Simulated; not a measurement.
# Phonon calculation, with input and output: BN

System: BN (R3m, 2 atoms in the cell).
Method: DFT PBE+D3(BJ), scalar-relativistic, plane waves, PAW, no spin polarisation.

The structure derives from a Materials Project entry. It belongs to a series of runs on one base structure; here: zone-centre phonons at 30 GPa. Figures and captions count atoms from 1; the log counts them from 0 in places.

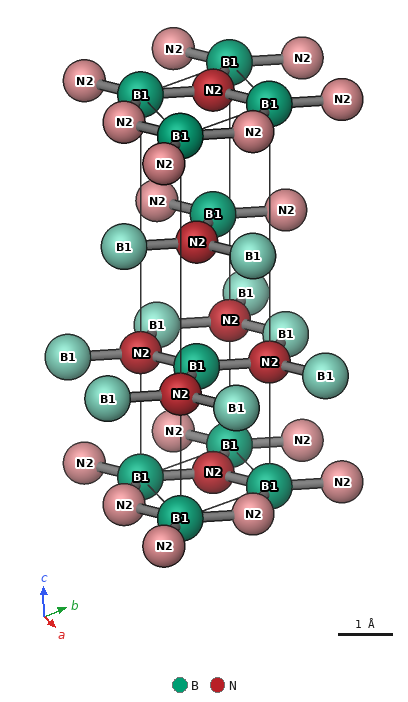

Figure 1. The structure as given in the input (ball-and-stick view of the cell 3 times as large as that of the calculation, set on its symmetry axes, seen slightly off an axis; neighbours outside the cell are drawn fainter; atoms are numbered from 1 in the order of the input).

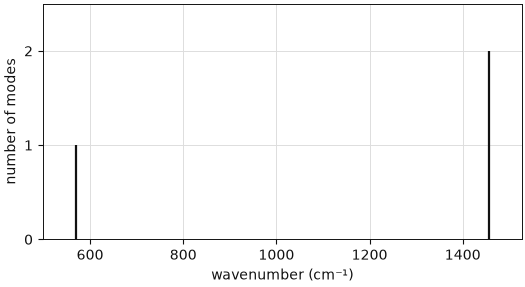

Figure 2. Optical phonons at the zone centre (no LO–TO term); neighbouring modes closer than 4 cm⁻¹ are counted in one stick. 3 modes from 569 to 1456 cm⁻¹, none imaginary.

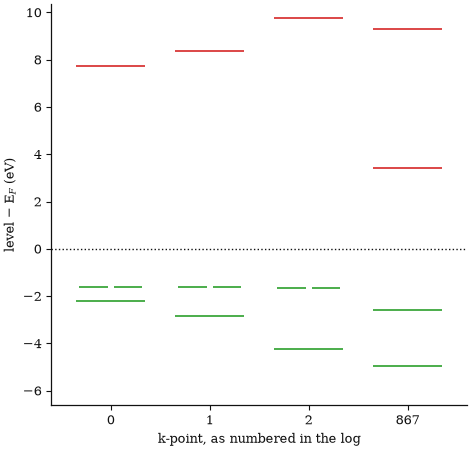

Figure 3. Kohn–Sham levels near the Fermi level (dotted) at the few k-points that the log prints; levels within 0.02 eV of each other stand side by side. Among these points the highest filled and lowest empty levels are 5.01 eV apart; the gap on the full mesh, 3.41 eV, has an edge at a point that isn't printed.

The input and output of the run follow.

**Input**
```yaml
crystal:
  lattice:
    - [2.4489482524, 0.0022471144, -0.2329255663]
    - [-1.2153581203, 2.1260913028, 0.2329105475]
    - [-0.9892762061, -0.8482600178, 2.5812137207]
  atoms:
    - { symbol: B, position: [0.9988007799, 0.9953052394, 0.0054920194] }
    - { symbol: "N", position: [0.6493482201, 0.3205787606, 0.9813129806] }
basis:
  ecutwfc: 420
kpoints:
  mp_grid: { grid: [12, 12, 12] }
hamiltonian:
  xc: pbe
  dispersion: d3bj
scf:
  occupations: { method: fixed }
output:
  eigenvalues: true
phonons:
  method: dfpt
  dielectric: true
  rigid_motions: translations
  eigenvectors: true
```

Launched with:
```bash
dft run input.yaml --threads 1 --pin off --max-ram 3072MiB --backend cpu --events-out ev --progress --plain --runs-dir out
```

**What the program printed**
```
Warning: 4 symmetry operations that the atoms keep within the bar at which the run's group was sought (crystal.symmetry.tolerance 1.0e-5, or twice it) were not taken beside the 2 unitary ones that the detection took (of a slab, those that keep its plane). If the more symmetric cell is meant, write the vectors of crystal.lattice to more decimals, or, with the positions in fractional coordinates, give it by lengths and angles (which lays the cell in the standard orientation, to which the deck's other Cartesian keys then refer), with the lengths that are meant to be equal typed equal, the angles likewise, and each angle that the symmetry fixes typed at its exact value (of a frozen-density pass: in the run whose state it reads). The detection then takes those 4 too, where the atoms keep them as a group. The lattice (crystal.lattice as typed, or as saved on a frozen-density pass laid at its state's geometry) misses each of them by more than the tolerance, the farthest off changing a squared length by the fraction 1.1e-5. The run does not impose them: its cell is that one, or, where this deck is also told that its lattice was moved onto its group, that cell laid onto the operations that were taken. If the cell is strained on purpose, what lies past the tolerance is rightly left out.
Warning: crystal.symmetry: narrowed to the stabiliser of the run's FFT grids — unitary ops 2 → 1. A phonons.method: dfpt run fills in the rows of the dynamical matrix that it does not solve by its symmetry operations, which is exact only for operations that map its FFT grids onto themselves: filled in by any other, the frequencies could depend on the order in which like atoms are typed, or, by more than the grids' own error, on where the crystal sits among the grids' points. Excluded: 1 operation. The run can therefore solve more perturbations, solve them on more k-points, or both, and cost more. What has been solved is averaged at the end over the group as it would stand without this narrowing, so modes that an excluded operation of that group ties stay degenerate at the zone centre, at a listed wavevector and on phonons.qmesh. The frequencies solved at two wavevectors that only an excluded operation relates can part slightly; on phonons.qmesh the dispersion is of the mean of their matrices. Only the identity is left: no response is filled in by a spatial operation; time reversal, which moves no point of a grid, still pairs q with -q. The dense grid has 18×18×20 points. For the translation: 1 operation, by (0.988614, 0.988614, 0) in fractions of the vectors along which the grid is laid, which is no whole number of grid spacings to 0.0001 of a spacing. Where that is a fraction whose denominator has no prime factor over 5 and divides a length that a grid can have (4096 at the most), another basis.ecutrho_ratio of 4 or more, another basis.ecutwfc, or accuracy: high, or medium where the input is at high, can give a grid that fits it (a half needs an even number of points, a quarter a multiple of four); the run can then solve fewer perturbations, or solve them on fewer k-points, but it stands on another grid, and a grid that fits is not thereby better converged. Where it is not, no grid fits. A small offset from such a fraction is changed by typing the atoms to more digits, or about another origin; another origin leaves a centring's translation as it is, and the part of a screw's or a glide's along its axis or plane. For the rotation: 1 operation (an operation can fail by both), which mix axes that have unlike numbers of points; another cutoff seldom mends that. The grid is laid along the cell's vectors as typed: typing the cell on vectors that the crystal's rotations map onto one another may mend it. phonons.method: fd is no sure way round: it reduces its displacements by the same operations, its group is not narrowed and it draws no notice of that. dft run --dry-run shows the grid and draws this notice; the count of symmetry operations that it prints for the crystal is that of the run's own SCF. More: phonons.method in the input reference, under Limitations
Engine: dft, aarch64-unknown-linux-gnu
Pseudopotentials: kind: paw
Pseudopotential: B, paw, valence charge 3, recommended cutoff 420 eV (normal), B.paw
Pseudopotential: N, paw, valence charge 5, recommended cutoff 420 eV (normal), N.paw
Functional definition: PBE
  parameter kappa = 0.804
  parameter beta = 0.06672455060314922
  exchange = pbe_x(kappa = kappa, mu = beta*pi^2/3)
  correlation = pbe_c(beta = beta)
Crystal: 2 atoms, lattice volume = 13.200 Å³
Basis set: ecut = 420 eV, 249 PW (Γ), exchange–correlation on 36×36×40 points (8 copies of the dense FFT grid, shifted against one another)
Bands: 8, of which v1, the nominal top of the filled ones, is band 4 counted from 1 (3 counted from 0)
Symmetry: 2 space group operations
k-points: 868 of 1728 (irreducible under 1 space group operation, time reversal used)
Non-local potential: B, projectors of the file, l = 0: 2, l = 1: 2, l = 2: 1
Non-local potential: N, projectors of the file, l = 0: 2, l = 1: 2, l = 2: 1
PAW form: soft (Blöchl's): semilocal exchange-correlation on the pseudo side does not see the compensation charge
PAW one-centre angular grid: B, 110 points (default); XC on 64 Gauss nodes
PAW one-centre angular grid: N, 110 points (default); XC on 64 Gauss nodes
Initial density: superposition of atomic densities (neutral atoms: chi_scale 0, normalization atom), corrected by the library's trained network
Initial wavefunctions: pseudopotential atomic-orbital guess
Functional: x = pbe(κ = 0.804, μ = 0.2195149727645171), c = pbe(β = 0.06672455060314922)
SCF iter   1: F=—  HF=-542.385003 eV  |F-HF|=—  |Δ(HF+E_count)|=         —  Δρ=3.17e-3  dr2=9.59e-4  ethr=1.77e-3  ⟨swp⟩=4.0  Hψ=38695  notcnv=0  defer=1685
preconditioner: auto → none  [insulator: Δε(μ)=3.397 eV  Ē_g=20.286 eV  n_scr=2 (ndim 8)  ℏωp=28.9 eV  f_vac=0.000  ε∞_Penn≈3.0]
SCF iter   2: F=—  HF=-542.385457 eV  |F-HF|=—  |Δ(HF+E_count)|=   4.54e-4  Δρ=1.53e-3  dr2=1.82e-4  ethr=1.20e-5  ⟨swp⟩=3.0  Hψ=19061  notcnv=0  defer=1732
SCF iter   3: F=—  HF=-542.385601 eV  |F-HF|=—  |Δ(HF+E_count)|=   1.43e-4  Δρ=2.16e-4  dr2=2.87e-6  ethr=2.27e-6  ⟨swp⟩=2.6  Hψ=12050  notcnv=0  defer=1732
SCF iter   4: F=—  HF=-542.385602 eV  |F-HF|=—  |Δ(HF+E_count)|=   1.41e-6  Δρ=9.60e-5  dr2=8.58e-7  ethr=3.58e-8  ⟨swp⟩=2.0  Hψ=9989  notcnv=0
SCF iter   5: F=—  HF=-542.385602 eV  |F-HF|=—  |Δ(HF+E_count)|=   2.02e-7  Δρ=2.00e-5  dr2=2.76e-8  ethr=1.07e-8  ⟨swp⟩=2.3  Hψ=10388  notcnv=0
SCF iter   6: F=—  HF=-542.385602 eV  |F-HF|=—  |Δ(HF+E_count)|=   3.11e-8  Δρ=4.31e-6  dr2=8.55e-10  ethr=3.45e-10  ⟨swp⟩=2.4  Hψ=10553  notcnv=0
SCF iter   7: F=-542.385602 eV  HF=-542.385602 eV  |F-HF|=1.07e-11  |Δ(HF+E_count)|=   1.22e-9  Δρ=5.92e-7  dr2=1.44e-11  ethr=1.25e-12  ⟨swp⟩=7.0  Hψ=37009  notcnv=0
SCF 1 converged in 7 iterations: F = -542.385602 eV  dr2 = 1.44e-11
  greatest PAW one-centre occupation: 0.805 electrons in one spin orbital (limit 2), on the N atom at site 1 (counted from 0), in its partial waves of l = 0
NSCF: frozen V_eff on 6 k-points
DFPT response loops at Γ: preconditioner auto → none (the input reference at scf.mixing.eps_inf says where Resta's filter doesn't serve); β = 0.50; Broyden in place of MSR1
SCF converged after 7 iterations
Free energy (F): -542.385602 eV
Harris-Foulkes:  -542.385602 eV  (|F-HF|=1.07e-11)
Internal energy: -542.385602 eV  (E = F + TS)
E sigma→0 (E₀):  -542.385602 eV
Fermi energy:    9.032697 eV
--- Per-component energies (eV) ---
  E_band       = 9.978742
  E_kinetic    = 188.077283
  E_local      = -232.324214  (includes V_loc(G=0)·N_el)
  E_nonlocal   = 58.604836
  E_hartree    = 67.595732
  E_xc         = -93.577384
  E_vxc        = -116.269738  (∫ρ·V_xc dr)
  E_paw        = -207.227735  (= ΣΔE_a)
  E_vpaw       = -23.301002  (= ΣTr[D̂ρ^β])
  E_aug_tail   = 0.000101  (compensation charges beyond the density's cutoff)
  E_ewald      = -323.136929
  E_disp       = -0.397293  (pairwise vdW)
  E_smearing   = -0.000000  (= −TS)
  E_closure    = 0.000000  (closes the sum)
  Σ components = -542.385602   (vs F -542.385602, Δ=0.00e0)
--- Band table (eV; the first three rows and the last of 868) ---
  k-point 0: bands = ["-10.3495", "6.8193", "7.4237", "7.4238", "16.7596", "20.7137", "20.7138", "22.1143"]
  k-point 1: bands = ["-10.2600", "6.2054", "7.4072", "7.4072", "17.3931", "20.6933", "20.6933", "22.1537"]
  k-point 2: bands = ["-10.0017", "4.7843", "7.3636", "7.3636", "18.7911", "20.6335", "20.6335", "22.2531"]
  k-point 867: bands = ["-5.9860", "-0.3157", "4.0581", "6.4234", "12.4380", "18.3379", "26.1474", "30.9723"]
--- Phonons (Γ-DFPT): 6 representative perturbations + reference, on 868 of 1728 k-points (Σ response iterations 18) ---
  ASR residual: 1.860e-4 → 0.000e0 eV/Å²; symmetrization residual: 8.055e-7 eV/Å²
  The last average, over the group as it would stand without the narrowing to the FFT grids, took up to 5.726e-5 eV/Å² of the zone centre's force constants
  pairwise dispersion correction: d3bj (s6 = 1.0, s8 = 0.7875, a1 = 0.4289, a2_bohr = 4.4407), with the weights of each atom's references fixed at the reference crystal's, and the forces and stress that the weights' published response gives there kept as a pressure on the atom's counted neighbours (hamiltonian.dispersion)
  ASR residual per site (eV/Å²): 1.73e-4 1.86e-4
  Γ frequencies (cm⁻¹): 0.00 0.00 0.00 569.33 1455.84 1455.85
  ε∞ (high-frequency dielectric tensor):
        5.496004     0.004748    -0.086165
        0.004748     5.501445     0.049935
       -0.086167     0.049936     4.598816
  ε⁰ (static dielectric tensor: ions relaxed, cell fixed):
        7.457715    -0.010187     0.184194
       -0.010187     7.446041    -0.106745
        0.184192    -0.106745     9.376041
  ε⁰ − ε∞ (ionic part):
        1.961711    -0.014935     0.270359
       -0.014935     1.944596    -0.156681
        0.270359    -0.156681     4.777225
  softest optical mode at Γ: 569.33 cm⁻¹; the repairs (sum rule, projections) moved no ω² at Γ by more than (3.63 cm⁻¹)²
  Born effective charges Z* (e; rows j = field, columns β = displacement):
    site 0:
         2.58260    0.00515   -0.09345
         0.00515    2.58850    0.05416
        -0.09345    0.05416    1.60957
    site 1:
        -2.58260   -0.00515    0.09345
        -0.00515   -2.58850   -0.05416
         0.09345   -0.05416   -1.60957
  Z* charge neutrality: 1.709e-5 e pre-enforcement
  k-mesh period / interband length: 34.7 Å / 1.57 Å = 22.11 at k = (-0.5000, -0.5000, -0.5000), direct gap 6.015 eV — 14 or more, which is no proof of convergence
  optical modes at Γ without the LO–TO term, one row a degenerate level:
      ω (cm⁻¹)  modes    IR ((D/Å)²/amu)
        569.33      1             9.6522
       1455.84      1            25.3946
       1455.85      1            25.3944
  optical modes at Γ + LO–TO along q̂ = [1.0000, 0.0000, 0.0000]:
      ω (cm⁻¹)  modes    IR ((D/Å)²/amu)
        570.90      1             9.6568
       1455.85      1            25.3944
       1691.19      1            25.3900
  optical modes at Γ + LO–TO along q̂ = [0.0000, 1.0000, 0.0000]:
      ω (cm⁻¹)  modes    IR ((D/Å)²/amu)
        569.86      1             9.6537
       1455.84      1            25.3946
       1692.14      1            25.3929
  optical modes at Γ + LO–TO along q̂ = [0.0000, 0.0000, 1.0000]:
      ω (cm⁻¹)  modes    IR ((D/Å)²/amu)
        810.42      1             9.6781
       1455.85      1            25.3944
       1460.33      1            25.3688
```

**File optical_modes.tsv**
```
# format = dft-optical-modes/1
# cell_volume_ang3 = 1.319989802749806e1
# eps_inf = 5.49600428106487e0 4.747891867795402e-3 -8.616536315483117e-2 4.747891858774486e-3 5.501445428256759e0 4.9935265511037275e-2 -8.616664155096404e-2 4.993600647255056e-2 4.598815619264146e0
# One row of degenerate optical modes each, rigid motions of the cell and of its bodies left out; wavenumber_inv_cm is that of the modes' mean omega^2, negative where that is. nan stands for what is not given.
# A row whose q is 0 0 0 is without the LO-TO term; the others hold that term of the approach to the zone centre along q, a Cartesian unit vector.
# oscillator_strength: the sum of Re conj(p) p^T over the row's modes, p that of Z* e/sqrt(mass) over the atoms, about the cell's centre of mass, e the mode's unit eigenvector; ir_intensity: its trace, 23.0708 in its unit to 1 in that of the other. The rows at q 0 0 0 hold the undamped dielectric function at nu cm^-1, of a cell of V A^3: eps_inf + (4.92064e7/V) sum oscillator_strength/(nu_row |nu_row| - nu^2). That is of the vibrations: a cell of net charge Q e and mass M amu holds -(4.92064e7/V) Q^2/(M nu^2) besides, of its free fall, and where the turns of a body are left out the sum lacks their strength.
# q_x	q_y	q_z	wavenumber_inv_cm	degeneracy	ir_intensity[(D/angstrom)^2/amu]	oscillator_strength_xx[e^2/amu]	oscillator_strength_xy[e^2/amu]	oscillator_strength_xz[e^2/amu]	oscillator_strength_yy[e^2/amu]	oscillator_strength_yz[e^2/amu]	oscillator_strength_zz[e^2/amu]
0e0	0e0	0e0	5.693285604174563e2	1	9.652185534654905e0	3.7432755262899473e-3	-2.1693340329473113e-3	3.9336581401714914e-2	1.2571904241223968e-3	-2.2796661419983485e-2	4.13372359449954e-1
0e0	0e0	0e0	1.455837213070232e3	1	2.5394629484098758e1	8.140854231483902e-1	-4.718466250089354e-1	-1.0349701387044964e-1	2.7348387675495894e-1	5.998721424640118e-2	1.3157872104715905e-2
0e0	0e0	0e0	1.4558517802927258e3	1	2.5394359547715414e1	2.767890164441721e-1	4.775497808049021e-1	-3.3698727753165618e-6	8.23926455162675e-1	-5.814110783248586e-6	4.102779318235788e-11
1e0	0e0	0e0	5.70904940408834e2	1	9.656795300517931e0	1.875522041915318e-3	-1.5393541671566314e-3	2.7913348225955953e-2	1.2634408975127774e-3	-2.2910170048995638e-2	4.154336722098935e-1
1e0	0e0	0e0	1.455848083987967e3	1	2.539442804480688e1	6.788192364274092e-10	-2.7293274630351698e-5	-1.5053275033548729e-6	1.0973802745607069e0	6.052467984542708e-2	3.3381654065705534e-3
1e0	0e0	0e0	1.6911902183408786e3	1	2.5389951221144226e1	1.0927421923981175e0	5.100469204806465e-3	-9.207564523996267e-2	2.3806883535893667e-5	-4.297710807967184e-4	7.758393979233034e-3
0e0	1e0	0e0	5.698572888114875e2	1	9.653734208099271e0	3.7495021454444903e-3	-1.5350329667790936e-3	3.940211170686554e-2	6.284370878308409e-4	-1.6131085697400224e-2	4.140620132319631e-1
0e0	1e0	0e0	1.45584084320274e3	1	2.53945622193704e1	1.0908445638354225e0	-2.699434804808014e-5	-1.0381333356857043e-1	6.680097703185029e-10	2.5689941090490966e-6	9.879691923042161e-3
0e0	1e0	0e0	1.6921437301045648e3	1	2.5392878138999365e1	2.364913798490449e-5	5.095849077846646e-3	2.4741952019493815e-4	1.098039084585915e0	5.3313255418925884e-2	2.5885264406917724e-3
0e0	0e0	1e0	8.104245256792431e2	1	9.67805160533794e0	9.547868857192176e-3	-5.533260059676766e-3	6.231769258356853e-2	3.206680710214313e-3	-3.611486547850207e-2	4.067394375672441e-1
0e0	0e0	1e0	1.4558517802926801e3	1	2.5394359547716256e1	2.7673583317600703e-1	4.775193103661749e-1	1.3443419100888284e-8	8.239796384719035e-1	2.3197184637584568e-8	6.530614956798331e-16
0e0	0e0	1e0	1.4603264755691428e3	1	2.536876341341484e1	8.083340130856522e-1	-4.684522285434783e-1	-1.2648150836849764e-1	2.7148120315963775e-1	7.329958099695236e-2	1.979079402845221e-2
```

**Summary**

```tsv
quantity	value
outcome	converged
space group (tolerance 0.01 Å)	R3m (160)
electrons treated	8
free energy	−542.3856 eV
Fermi energy	9.033 eV
gap on the k-point mesh	3.41 eV
ε∞ (xx, yy, zz)	5.50, 5.50, 4.60
Born charges (mean of the diagonal)	B1 (2.26 e); N2 (−2.26 e)
hardware	1 thread of Arm Neoverse V2, 24 GiB of memory available, shared host
wall time	60 s
peak memory	0.58 GiB
```

Notes on the run: near-symmetries of the structure were not used.
